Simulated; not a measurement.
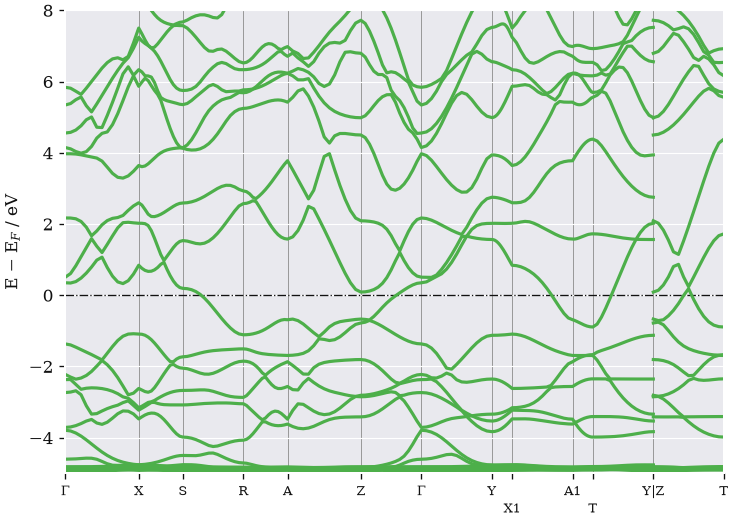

Describe the figure.

Band structure of LuNiC₂, space group Amm2, 4 atoms in the primitive cell (a = 3.45 Å, b = 3.70 Å, c = 3.70 Å, α = 74.00°, β = 90.00°, γ = 90.00°). Method: PBEsol, built-in PAW, collinear spin, ferromagnetic start that ends with little or no moment, no spin-orbit coupling, 8×8×8 k mesh, 420 eV cutoff, Fermi-Dirac smearing of 0.05 eV. Energies are counted from the Fermi level.

A metal: 1 band crosses the Fermi level along this path. At Y the nearest levels lie 1.12 eV below and 1.57 eV above the Fermi level.

Spin-orbit coupling is left out, which matters for Lu. The PAW data sets were made with another functional. Semilocal functionals put the filled 4f levels of Lu too high. The cell is a database's computed one. In reduced coordinates of the cell that was run, X is (0, 0.392, −0.392), S is (0, 0, −0.5), R is (−0.5, 0, −0.5), A is (−0.5, 0.392, −0.392), Z is (−0.5, 0, 0), Y is (0, −0.5, −0.5), X1 is (0, −0.392, −0.608), A1 is (−0.5, −0.392, −0.608) and T is (−0.5, −0.5, −0.5).

Timing: the PBEsol band structure behind this (4 atoms in its input) took 43 s on 2 threads of AMD EPYC 7R13 (Zen 3), with a peak memory of 0.64 GiB. Command: `dft run input.yaml --threads 2 --pin off --max-ram 5632MiB --backend cpu --events-out ev --progress --plain --runs-dir out`. The host was shared with other jobs. The program was a development build.
